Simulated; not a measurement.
# Single-point calculation of MoS2

The run: single-point calculation of MoS2 (3 atoms in the cell). Method and program: DFT, PBE, dispersion d3bj, plane waves, PAW, no spin polarisation.

The structure derives from a Materials Project entry. Some settings of this run were made unusual or wrong on purpose.

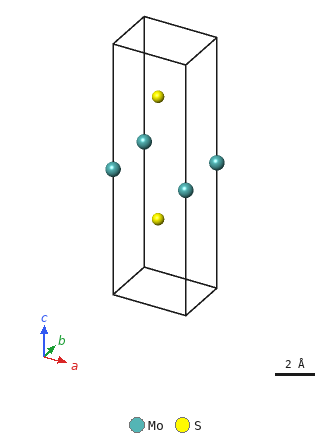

*The structure (ball-and-stick view of the cell of the calculation, with the vacuum cut short, seen slightly off an axis).*

### Input
```yaml
crystal:
  lattice:
    - [5.60115527, 0.0, 0.0]
    - [-2.80057763, 4.85074275, 0.0]
    - [0.0, 0.0, 14.18559289]
  atoms:
    - { symbol: Mo, position: [0.0, 0.0, 0.0] }
    - { symbol: S, position: [0.3333333333, 0.6666666667, 0.2356692374] }
    - { symbol: S, position: [0.3333333333, 0.6666666667, 0.7643307626] }
basis:
  ecutwfc: 420
kpoints:
  mp_grid: { grid: [12, 12, 6] }
hamiltonian:
  xc: pbe
  dispersion: d3bj
scf:
  occupations: { method: gaussian, width: 0.05 }
  max_iter: 80
output:
  forces: true
  eigenvalues: true
  stress: true
```

Hardware: 1 thread of AMD EPYC (Zen 5), 32 GiB of memory available, shared host.

Run as:
```bash
dft run input.yaml --threads 1 --pin off --max-ram 2560MiB --backend cpu --events-out ev --progress --plain --runs-dir out
```

### The program's output
```
Engine: dft, x86_64-unknown-linux-gnu
Pseudopotentials: kind: paw
Pseudopotential: Mo, paw, valence charge 14, recommended cutoff 420 eV (normal), Mo.paw
Pseudopotential: S, paw, valence charge 6, recommended cutoff 420 eV (normal), S.paw
Functional definition: PBE
  parameter kappa = 0.804
  parameter beta = 0.06672455060314922
  exchange = pbe_x(kappa = kappa, mu = beta*pi^2/3)
  correlation = pbe_c(beta = beta)
Crystal: 3 atoms, lattice volume = 385.419 Å³
Basis set: ecut = 420 eV, 7511 PW (Γ), exchange–correlation on 80×80×192 points (8 copies of the dense FFT grid, shifted against one another)
Bands: 17, of which v1, the nominal top of the filled ones, is band 13 counted from 1 (12 counted from 0)
Symmetry: 12 space group operations
Space group: P-6m2 (ITA 187), of the structure as read, at distance tolerance 7.3e-5 Å
k-points: 76 of 864 (time reversal used)
Non-local potential: Mo, projectors of the file, l = 0: 3, l = 1: 2, l = 2: 2, l = 3: 1
Non-local potential: S, projectors of the file, l = 0: 2, l = 1: 2, l = 2: 2
PAW form: soft (Blöchl's): semilocal exchange-correlation on the pseudo side does not see the compensation charge
PAW one-centre angular grid: Mo, 590 points (default); XC on 64 Gauss nodes
PAW one-centre angular grid: S, 110 points (default); XC on 64 Gauss nodes
Initial density: superposition of atomic densities (neutral atoms: chi_scale 0, normalization atom), corrected by the library's trained network
Initial wavefunctions: pseudopotential atomic-orbital guess
Functional: x = pbe(κ = 0.804, μ = 0.2195149727645171), c = pbe(β = 0.06672455060314922)
SCF iter   1: F=—  HF=-6747.638631 eV  |F-HF|=—  |Δ(HF+E_count)|=         —  Δρ=9.64e-2  dr2=2.00e2  ethr=1.77e-3  ⟨swp⟩=6.3  Hψ=6314  notcnv=0
preconditioner: auto → LDOS  [metal: Δε(μ)=0.001 eV  Ē_g=2.741 eV  σ=0.050 eV  W_gap=0.01  n_scr=36 (ndim 8)  ℏωp=8.0 eV  f_vac=0.448  D(μ)=32.33/eV (n_scr^D=400)  β→1.0]
SCF iter   2: F=—  HF=-6757.957474 eV  |F-HF|=—  |Δ(HF+E_count)|=    1.03e1  Δρ=9.26e-2  dr2=1.26e2  ethr=1.77e-3  ⟨swp⟩=3.0  Hψ=3545  notcnv=0
preconditioner: auto → Resta (q_TF=auto, 1.741 Å⁻¹)  ε∞=5.8  [insulator: Δε(μ)=0.369 eV  Ē_g=3.221 eV  σ=0.050 eV  W_gap=1.00  n_scr=36 (ndim 8)  ℏωp=7.1 eV  f_vac=0.514  D(μ)=0.00/eV (n_scr^D=0)  ε∞_Penn≈5.8  vacuum switching on, ρ_ref=7.5e-4 e/Å³  β→0.5]
SCF iter   3: F=—  HF=-6751.238414 eV  |F-HF|=—  |Δ(HF+E_count)|=    6.72e0  Δρ=7.76e-2  dr2=1.01e2  ethr=1.77e-3  ⟨swp⟩=3.3  Hψ=3410  notcnv=0
SCF iter   4: F=—  HF=-6744.743962 eV  |F-HF|=—  |Δ(HF+E_count)|=    6.49e0  Δρ=2.91e-2  dr2=4.85e0  ethr=1.77e-3  ⟨swp⟩=6.7  Hψ=12349  notcnv=0
automatic band count: the SCF goes on with 21 bands, as 17 were too few: the levels above may hold too much charge
SCF iter   5: F=—  HF=-6744.709405 eV  |F-HF|=—  |Δ(HF+E_count)|=   3.46e-2  Δρ=3.10e-2  dr2=1.87e1  ethr=1.77e-3  ⟨swp⟩=2.0  Hψ=2560  notcnv=0  recentre
SCF iter   6: F=—  HF=-6747.540882 eV  |F-HF|=—  |Δ(HF+E_count)|=    2.83e0  Δρ=1.01e-1  dr2=1.97e2  ethr=1.77e-3  ⟨swp⟩=2.0  Hψ=2738  notcnv=0
SCF iter   7: F=—  HF=-6744.905970 eV  |F-HF|=—  |Δ(HF+E_count)|=    2.63e0  Δρ=4.07e-2  dr2=3.25e1  ethr=1.77e-3  ⟨swp⟩=3.3  Hψ=3325  notcnv=0
SCF iter   8: F=—  HF=-6744.560065 eV  |F-HF|=—  |Δ(HF+E_count)|=   3.46e-1  Δρ=4.86e-3  dr2=1.74e-1  ethr=1.77e-3  ⟨swp⟩=1.0  Hψ=1596  notcnv=0
SCF iter   9: F=—  HF=-6744.966770 eV  |F-HF|=—  |Δ(HF+E_count)|=   4.07e-1  Δρ=6.46e-2  dr2=8.04e1  ethr=6.70e-4  ⟨swp⟩=3.0  Hψ=3087  notcnv=0  recentre
SCF iter  10: F=—  HF=-6745.139501 eV  |F-HF|=—  |Δ(HF+E_count)|=   1.73e-1  Δρ=7.29e-2  dr2=1.02e2  ethr=6.70e-4  ⟨swp⟩=1.0  Hψ=1628  notcnv=0
SCF iter  11: F=—  HF=-6744.711703 eV  |F-HF|=—  |Δ(HF+E_count)|=   4.28e-1  Δρ=4.27e-2  dr2=3.53e1  ethr=6.70e-4  ⟨swp⟩=2.0  Hψ=1900  notcnv=0
SCF iter  12: F=—  HF=-6744.666221 eV  |F-HF|=—  |Δ(HF+E_count)|=   4.55e-2  Δρ=2.79e-2  dr2=1.54e1  ethr=6.70e-4  ⟨swp⟩=2.0  Hψ=2018  notcnv=0
SCF iter  13: F=—  HF=-6744.558965 eV  |F-HF|=—  |Δ(HF+E_count)|=   1.07e-1  Δρ=8.45e-3  dr2=1.35e0  ethr=6.70e-4  ⟨swp⟩=1.1  Hψ=2137  notcnv=0
SCF iter  14: F=—  HF=-6744.553145 eV  |F-HF|=—  |Δ(HF+E_count)|=   5.82e-3  Δρ=4.46e-3  dr2=3.64e-1  ethr=6.70e-4  ⟨swp⟩=1.0  Hψ=1668  notcnv=0
SCF iter  15: F=—  HF=-6744.554966 eV  |F-HF|=—  |Δ(HF+E_count)|=   1.82e-3  Δρ=4.41e-3  dr2=2.23e-1  ethr=6.70e-4  ⟨swp⟩=1.0  Hψ=1596  notcnv=0
SCF iter  16: F=—  HF=-6744.553000 eV  |F-HF|=—  |Δ(HF+E_count)|=   1.97e-3  Δρ=1.31e-3  dr2=7.74e-3  ethr=6.70e-4  ⟨swp⟩=1.0  Hψ=1596  notcnv=0
SCF iter  17: F=—  HF=-6744.552964 eV  |F-HF|=—  |Δ(HF+E_count)|=   3.61e-5  Δρ=4.81e-4  dr2=2.06e-3  ethr=2.98e-5  ⟨swp⟩=1.0  Hψ=1596  notcnv=0
SCF iter  18: F=—  HF=-6744.553121 eV  |F-HF|=—  |Δ(HF+E_count)|=   1.57e-4  Δρ=7.56e-4  dr2=9.66e-3  ethr=7.91e-6  ⟨swp⟩=1.0  Hψ=1596  notcnv=0  recentre
SCF iter  19: F=—  HF=-6744.553114 eV  |F-HF|=—  |Δ(HF+E_count)|=   6.08e-6  Δρ=5.09e-4  dr2=4.48e-3  ethr=7.91e-6  ⟨swp⟩=1.0  Hψ=1596  notcnv=0
SCF iter  20: F=—  HF=-6744.553094 eV  |F-HF|=—  |Δ(HF+E_count)|=   2.04e-5  Δρ=1.06e-4  dr2=2.14e-4  ethr=7.91e-6  ⟨swp⟩=1.0  Hψ=1596  notcnv=0
SCF iter  21: F=—  HF=-6744.553099 eV  |F-HF|=—  |Δ(HF+E_count)|=   4.98e-6  Δρ=8.44e-5  dr2=1.30e-4  ethr=8.23e-7  ⟨swp⟩=1.0  Hψ=1596  notcnv=0
SCF iter  22: F=—  HF=-6744.553099 eV  |F-HF|=—  |Δ(HF+E_count)|=   3.62e-7  Δρ=5.04e-5  dr2=4.63e-5  ethr=4.99e-7  ⟨swp⟩=1.0  Hψ=1596  notcnv=0
SCF iter  23: F=—  HF=-6744.553157 eV  |F-HF|=—  |Δ(HF+E_count)|=   5.86e-5  Δρ=1.72e-5  dr2=4.70e-6  ethr=1.78e-7  ⟨swp⟩=1.0  Hψ=1596  notcnv=0
SCF iter  24: F=—  HF=-6744.553157 eV  |F-HF|=—  |Δ(HF+E_count)|=   2.33e-8  Δρ=2.69e-6  dr2=1.24e-7  ethr=1.81e-8  ⟨swp⟩=1.0  Hψ=1596  notcnv=0
SCF iter  25: F=-6744.553157 eV  HF=-6744.553157 eV  |F-HF|=3.30e-9  |Δ(HF+E_count)|=  9.96e-10  Δρ=6.39e-7  dr2=4.94e-9  ethr=3.85e-10  ⟨swp⟩=3.0  Hψ=3585  notcnv=0
the search or the solves at the SCF's close seem to have found levels that the self-consistency loop had missed (the run counts 1). By its estimate they hold under 1e-12 electrons; where the run keeps them, the occupations were computed again with them
SCF 1 converged in 25 iterations: F = -6744.553157 eV  dr2 = 4.94e-9
  greatest PAW one-centre occupation: 0.998 electrons in one spin orbital (limit 2), on the Mo atom at site 0 (counted from 0), in its partial waves of l = 0
```

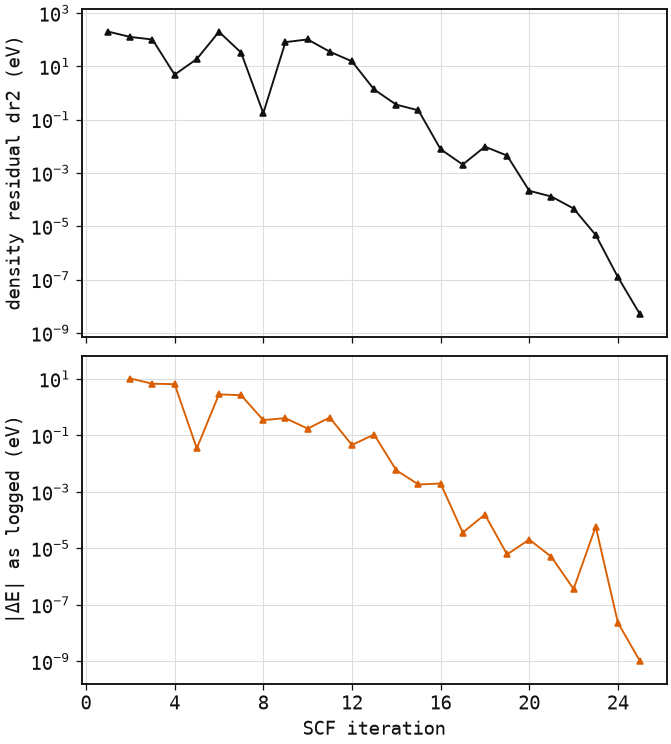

*Convergence of the self-consistent field: density residual dr2 and size of the energy change against the SCF iteration.*

The residual falls unevenly and jumps up by a factor of two or more 4 times on the way down.

```
SCF converged after 25 iterations
Free energy (F): -6744.553157 eV
Harris-Foulkes:  -6744.553157 eV  (|F-HF|=3.30e-9)
Internal energy: -6744.527064 eV  (E = F + TS)
E sigma→0 (E₀):  -6744.540111 eV
Entropy (-TS):   -0.026094 eV (-8.698 meV/atom)
Fermi energy:    -3.891275 eV
--- Per-component energies (eV) ---
  E_band       = -477.135974
  E_kinetic    = 637.474486
  E_local      = -3545.870276  (includes V_loc(G=0)·N_el)
  E_nonlocal   = 207.781755
  E_hartree    = 1379.016098
  E_xc         = -359.365009
  E_vxc        = -378.591116  (∫ρ·V_xc dr)
  E_paw        = -4403.448088  (= ΣΔE_a)
  E_vpaw       = -155.960068  (= ΣTr[D̂ρ^β])
  E_aug_tail   = 0.000049  (compensation charges beyond the density's cutoff)
  E_ewald      = -659.880202
  E_disp       = -0.235878  (pairwise vdW)
  E_smearing   = -0.026094  (= −TS)
  E_closure    = 0.000000  (closes the sum)
  Σ components = -6744.553157   (vs F -6744.553157, Δ=0.00e0)
--- Forces (eV/Å), atoms counted from 1 ---
  atom   1  Mo    -0.00000000     0.00000000     0.00000000
  atom   2  S     -0.00000000     0.00000000    -1.08612308
  atom   3  S      0.00000000     0.00000000     1.08612308
  max |Σ_I F_I| component: 2.15e-17 eV/Å
--- Stress (GPa, compression-positive) ---
       -1.611127       0.000000       0.000000
        0.000000      -1.611127       0.000000
        0.000000       0.000000      -3.031780
  P = ⅓ Tr σ = -2.0847 GPa (-20.847 kbar)
--- Band table (eV; the first three rows and the last of 76) ---
  k-point 0: bands = ["-64.8531", "-38.9900", "-38.9542", "-38.9542", "-14.1201", "-14.1193", "-4.5483", "-4.0765", "-4.0158", "-4.0158", "-3.9774", "-3.9649", "-3.9649", "-3.8097", "-3.8097", "-3.7632", "-3.7632", "-3.2973", "0.0863", "1.9038", "1.9383"]
  k-point 1: bands = ["-64.8531", "-38.9900", "-38.9542", "-38.9542", "-14.1201", "-14.1193", "-4.5479", "-4.0776", "-4.0158", "-4.0158", "-3.9772", "-3.9649", "-3.9649", "-3.8096", "-3.8096", "-3.7633", "-3.7633", "-3.2964", "0.0818", "1.9384", "1.9384"]
  k-point 2: bands = ["-64.8531", "-38.9900", "-38.9542", "-38.9542", "-14.1201", "-14.1194", "-4.5472", "-4.0798", "-4.0158", "-4.0158", "-3.9769", "-3.9650", "-3.9650", "-3.8096", "-3.8096", "-3.7633", "-3.7633", "-3.2947", "0.0729", "1.9384", "1.9384"]
  k-point 75: bands = ["-64.8531", "-38.9900", "-38.9543", "-38.9543", "-14.1089", "-14.1085", "-4.1701", "-4.1700", "-4.1624", "-4.1503", "-4.0333", "-4.0318", "-3.9174", "-3.8513", "-3.8042", "-3.7526", "-3.7236", "-2.8428", "-0.3383", "-0.1594", "0.9965"]
```

### Outcome

- outcome: converged
- space group (tolerance 0.01 Å): P-6m2 (187)
- electrons treated: 26
- free energy: −6744.5532 eV
- Fermi energy: −3.891 eV
- gap on the k-point mesh: 0.07 eV
- pressure: −2.08 GPa
- largest force (length of the vector): 1.086 eV/Å
- wall time: 29 s
- peak memory: 0.91 GiB

### Diagnosis

This input holds a deliberate fault: a lattice typed in bohr (`crystal.lattice`). Numbers in bohr are read as ångström, so the cell is 1.89 times too large and the atoms hardly bond. The run converged all the same; its numbers are those of the faulty input and shouldn't be used.
